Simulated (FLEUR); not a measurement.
## A series of single points on Zn

System: Zn (P6₃/mmc, 2 atoms in the cell).
Method: Kohn-Sham DFT of a periodic cell, LDA, all-electron, no spin polarisation (FLEUR MaX-R8.1 (later development tree)).

The 5 runs differ only in the geometry, by an even scaling of the cell at fixed fractional positions. The structure derives from an entry of the Crystallography Open Database.

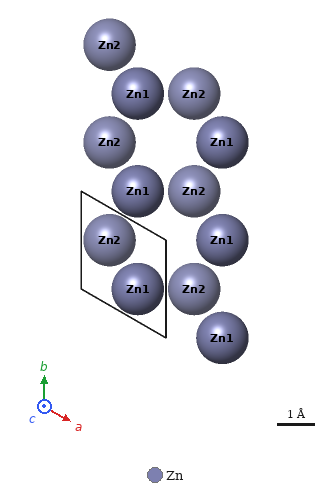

Figure 1. The structure of run 3 (spheres-only view of the cell of the calculation, repeated 2 × 3 × 1, along the c axis; atoms are numbered from 1 in the order of the input). An atom can appear more than once, as a periodic image.

### Input of run 3
```
<?xml version="1.0" encoding="UTF-8" standalone="no"?>
<fleurInput fleurInputVersion="0.39">
   <comment>
      Zn                                                                                                  
   </comment>
   <calculationSetup>
      <cutoffs Kmax="4.32" Gmax="13.4" GmaxXC="13.4" numbands="0"/>
      <scfLoop itmax="60" minDistance="0.00001" maxIterBroyd="15" imix="Anderson" alpha="0.05" precondParam="0.0" spinf="2.0" sdNocoIR="T"/>
      <coreElectrons ctail="T" frcor="F" kcrel="0" coretail_lmax="0"/>
      <xcFunctional name="vwn" relativisticCorrections="F"/>
      <magnetism jspins="1"/>
      <soc l_soc="F" theta="0.0" phi="0.0" spav="F"/>
      <expertModes spex="0" secvar="F"/>
      <geometryOptimization l_f="F" forcealpha="1.0" forcemix="BFGS" epsdisp="0.00001" epsforce="0.00001"/>
      <ldaU l_linMix="F" mixParam="0.05" spinf="1.0"/>
   </calculationSetup>
   <cell>
      <bzIntegration valenceElectrons="40.0" mode="hist" fermiSmearingEnergy="0.00183747">
         <kPointListSelection listName="default-1"/>
         <!-- k-points included here -->
         <xi:include xmlns:xi="http://www.w3.org/2001/XInclude" href="kpts.xml"> </xi:include>
      </bzIntegration>
      <!-- symmetry operations included here -->
      <xi:include xmlns:xi="http://www.w3.org/2001/XInclude" href="sym.xml"> </xi:include>
      <bulkLattice scale="1.0000000000">
         <bravaisMatrix>
            <row-1>    5.0455687526819997     0.0000000000000000     0.0000000000000000</row-1>
            <row-2>   -2.5227843763409998     4.3695907163551642     0.0000000000000000</row-2>
            <row-3>    0.0000000000000000     0.0000000000000000     9.3843799347635990</row-3>
         </bravaisMatrix>
      </bulkLattice>
   </cell>
   <atomSpecies>
      <species name="Zinc (Zn)" element="Zn" atomicNumber="30">
         <mtSphere radius="2.27" gridPoints="773" logIncrement="0.016"/>
         <atomicCutoffs lmax="9" lnonsphr="9"/>
         <electronConfig flipSpins="F">
            <coreConfig>(1s1/2) (2s1/2) (2p1/2) (2p3/2)</coreConfig>
            <valenceConfig>(3s1/2) (3p1/2) (3p3/2) (4s1/2) (3d3/2) (3d5/2)</valenceConfig>
         </electronConfig>
         <energyParameters s="4" p="4" d="3" f="4"/>
         <lo type="SCLO" l="0" n="3" eDeriv="0"/>
         <lo type="SCLO" l="1" n="3" eDeriv="0"/>
         <lo type="SCLO" l="1" n="3" eDeriv="1"/>
         <lo type="HELO" l="2" n="4" eDeriv="0"/>
         <lo type="HELO" l="2" n="4" eDeriv="1"/>
         <lo type="SCLO" l="3" n="4" eDeriv="2"/>
      </species>
   </atomSpecies>
   <atomGroups>
      <atomGroup species="Zinc (Zn)">
         <relPos label="                   1">-1.000/3.000 1.000/3.000 -1.000/4.000</relPos>
         <relPos label="                   2">1.000/3.000 -1.000/3.000 1.000/4.000</relPos>
         <force calculate="T" relaxXYZ="TTT"/>
      </atomGroup>
   </atomGroups>
   <output dos="F" band="F" slice="F">
      <checks vchk="F" cdinf="F"/>
      <bandDOS minEnergy="-.5*Htr" maxEnergy="0.5*Htr" sigma="0.015" storeEVData="T"/>
      <vacuumDOS vacdos="F" integ="F" star="F" nstars="0" locx1="0.0" locy1="0.0" locx2="0.0" locy2="0.0" nstm="0" tworkf="0.0"/>
      <unfoldingBand unfoldBand="F" supercellX="1" supercellY="1" supercellZ="1"/>
      <plotting iplot="0" polar="F">
         <plot TwoD="T" vec1="  1.0  0.0  0.0" vec2="  0.0  1.0  0.0" vec3="  0.0  0.0  1.0" zero="  0.0  0.0  0.0" file="plot"/>
      </plotting>
      <chargeDensitySlicing numkpt="0" minEigenval="0.0" maxEigenval="0.0" nnne="0" pallst="F"/>
      <specialOutput eonly="F"/>
      <moessbauerParams electricFieldGradient="T" isomerShift="T" coreHyperfine="T" valenceHyperfine="T"/>
      <magneticCircularDichroism mcd="F" energyLo="-10.0" energyUp="0.0"/>
   </output>
  <!-- We include the file relax.xml here to enable relaxations (see documentation) -->
  <xi:include xmlns:xi="http://www.w3.org/2001/XInclude" href="relax.xml"> <xi:fallback/> </xi:include>
</fleurInput>
```

Command:
```bash
inpgen -f crystal.txt -profile fastHighL; fleur_MPI
```

Run 4 has the same physical settings and fractional positions; its lattice vectors (Å) are:
```
   2.705136    0.000000    0.000000
  -1.352568    2.342716    0.000000
   0.000000    0.000000    5.031350
```

### Results, with one run withheld

| run | volume per atom (Å³) | free energy per atom, from the lowest run given (meV) |
| --- | --- | --- |
| 1 | 14.410 | 0.00 |
| 2 | 14.716 | 11.40 |
| 3 | 15.330 | 42.07 |
| 4 | 15.943 | ? |
| 5 | 16.249 | 102.61 |

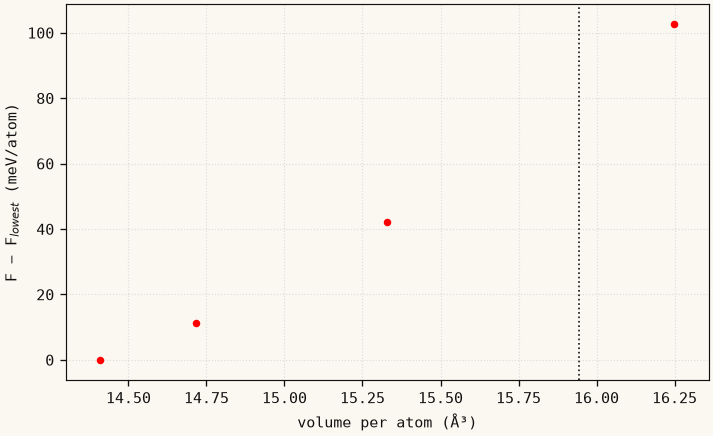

Figure 2. Free energy per atom of the runs given; the dotted line marks run 4.

Estimate the energy of run 4 from the others.

A quadratic polynomial in V^(−2/3) (the Birch–Murnaghan form), fitted to the 4 runs given, misses them by at most 0.08 meV per atom. With x = V^(−2/3) − 0.16333 Å⁻², it reads F = 32.109 − 7361.9 x + 2.8162e+05 x² (meV per atom). At run 4 it gives 80.75 meV per atom, and the run itself gives 80.85. The fit has no minimum inside this range.

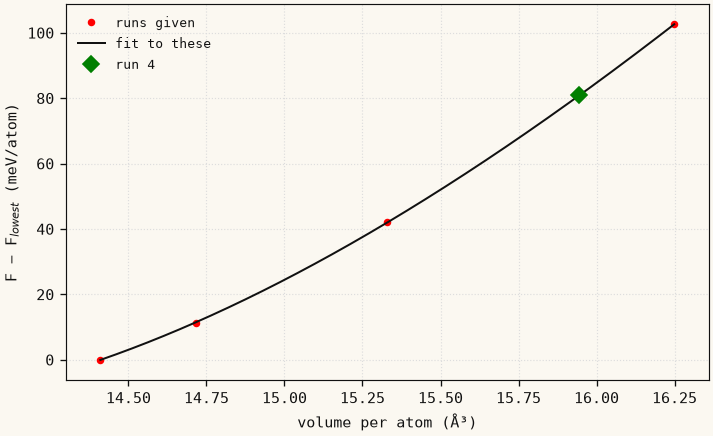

Figure 3. The fit and the withheld run.

### Output (run 4)
```
Welcome to FLEUR        (www.flapw.de)
      MaX-Release 8.1          (www.max-centre.eu)

 ========== k-point set info ==========
 Selected k-point list: default-1
 k-point list type: mesh
 11 x 11 x 6
 Number of k points: 64

 ------------Calculation Setup---------------------------
 Number of MPI-tasks      :            1
 Number of PE/node        :            1
 Number of OMP-threads    :            1
 Most efficient MPI parallelization for:
           1           2           4           8          16          32          64
 Additional eigenvalue parallelization possible
 Number of basis functions:          397
 Approximate size of matrices (H+S) per k-point:         0.002 GB
 --------------------------------------------------------

 Iteration:     1   Distance:       9.65009907 me/bohr^3

 Iteration:     2   Distance:       7.94780645 me/bohr^3

 Iteration:     3   Distance:       3.70452018 me/bohr^3

 Iteration:     4   Distance:       2.16661505 me/bohr^3

 Iteration:     5   Distance:       1.69031716 me/bohr^3

 Iteration:     6   Distance:       0.07068308 me/bohr^3

 Iteration:     7   Distance:       0.12306089 me/bohr^3

 Iteration:     8   Distance:       0.01317163 me/bohr^3

 Iteration:     9   Distance:       0.01724357 me/bohr^3

 Iteration:    10   Distance:       0.00082235 me/bohr^3

 Iteration:    11   Distance:       0.00018824 me/bohr^3

 Iteration:    12   Distance:       0.00005010 me/bohr^3

 Iteration:    13   Distance:       0.00000179 me/bohr^3

 ********************************************************************
 Run finished successfully
 Stop message:
   all done
 ********************************************************************
```

Time and hardware: 5 timed runs behind this (LDA equation of state; inputs of 2 atoms) needed 67 to 73 s of wall time each (median 69 s), on one thread of Intel Xeon at 2.5 GHz (Skylake/Cascade Lake). The hosts were shared with other jobs.
